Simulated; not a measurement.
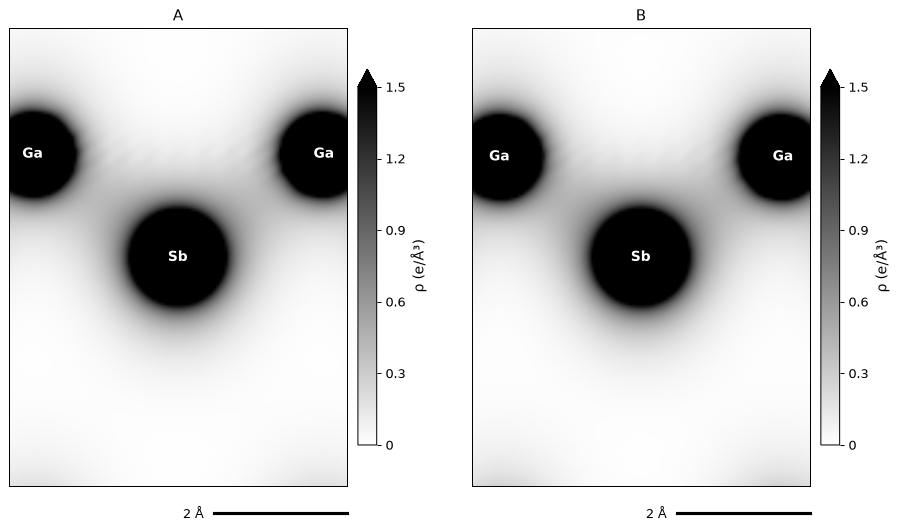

GaSb. The valence pseudo-density of two cells that differ in size, on the (011̄) plane of each (indices in the axes of the calculation cell), at one length scale and on one colour scale: A has 29.8 Å³ an atom and B 27.5.

All numbers below come from Kohn-Sham DFT of a periodic cell, BHLYP, built-in PAW.

In a PAW calculation such maps are meaningful between the atoms, not at the nuclei.

The larger cell:

```xyz
2
Lattice="0.0000 3.0993 3.0993 3.0993 0.0000 3.0993 3.0993 3.0993 0.0000" Properties=species:S:1:pos:R:3 pbc="T T T"
Sb    4.6489    4.6489    4.6489
Ga    0.0000    0.0000    0.0000
```

The smaller cell: a = 4.268 Å, b = 4.268 Å, c = 4.268 Å, α = 60.00°, β = 60.00°, γ = 60.00°.

Q: What changes from the larger cell to the smaller?

A: From the larger cell to the smaller, the shortest Ga–Sb contact goes from 2.68 to 2.61 Å, and the density at its midpoint from 0.43 to 0.47 e/Å³; the pressure goes from −0.7 to 4.4 GPa; the Kohn–Sham gap goes from 2.6 eV to 3.2 eV.

Of two timed runs behind this (BHLYP single point; inputs of 2 atoms), the shorter needed 13 s of wall time and the longer 15 s, on 2 threads of Arm Neoverse V2. The hosts were shared, and the program was a development build.
